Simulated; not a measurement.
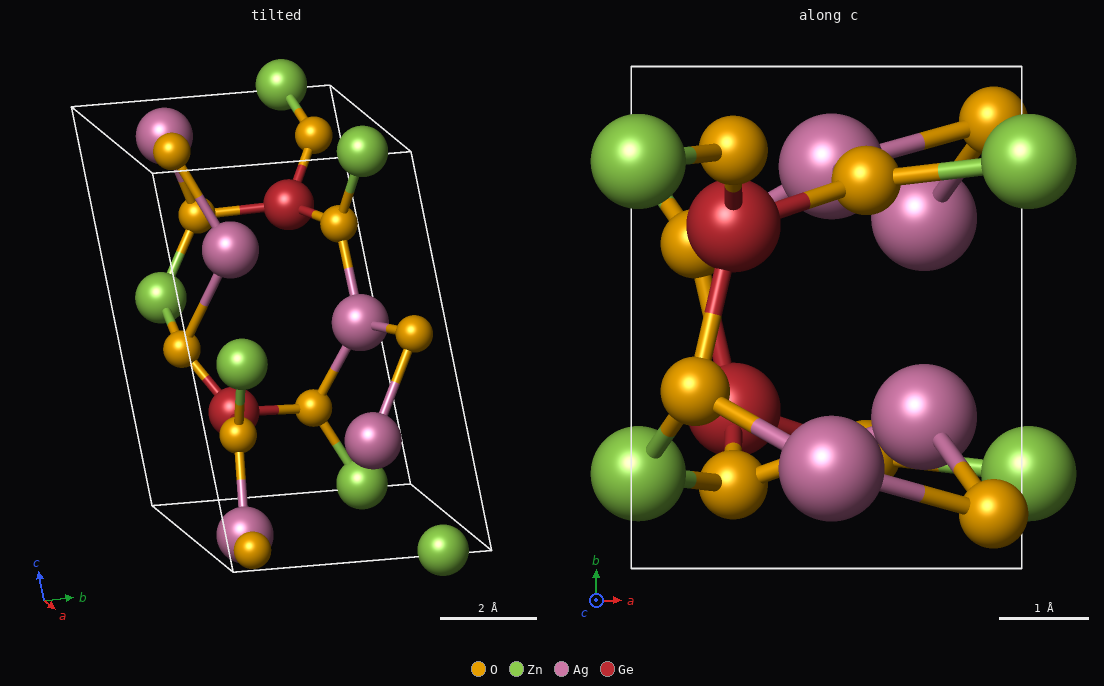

The image is a ball-and-stick drawing of a crystal, viewed slightly off an axis and along the c axis. One conventional unit cell is outlined, and atoms on its boundary appear in each equivalent place.

The lattice constants are a = 5.55 Å, b = 5.66 Å, c = 9.07 Å, α = 90.00°, β = 127.51°, γ = 90.00°.

Bonds shown: Ag–O up to 2.74 Å, Ge–O up to 2.42 Å, O–Zn up to 2.42 Å (cut-off distances).

Formula?

ZnAg$_{2}$GeO$_{4}$. The cell holds 2 Zn, 4 Ag, 2 Ge, 8 O, counting shared atoms by their share.

Which space group does it belong to?

Pc (No. 7).

How do the bonded atoms link up through the crystal?

The bonds build a three-dimensional framework.

The structure is a structure as deposited in the Crystallography Open Database, scaled to 102.8 % of the listed volume; no relaxation was done. The program was used for an electronic-structure calculation on it.

At this level of theory the cell isn't at rest (force components up to 3.8 eV/Å), so its distances can differ from those at equilibrium, the more so the softer the solid.

The run behind this (16 atoms in its input) took 64 s (wall time) on one thread (processor not recorded). The program was a development build.
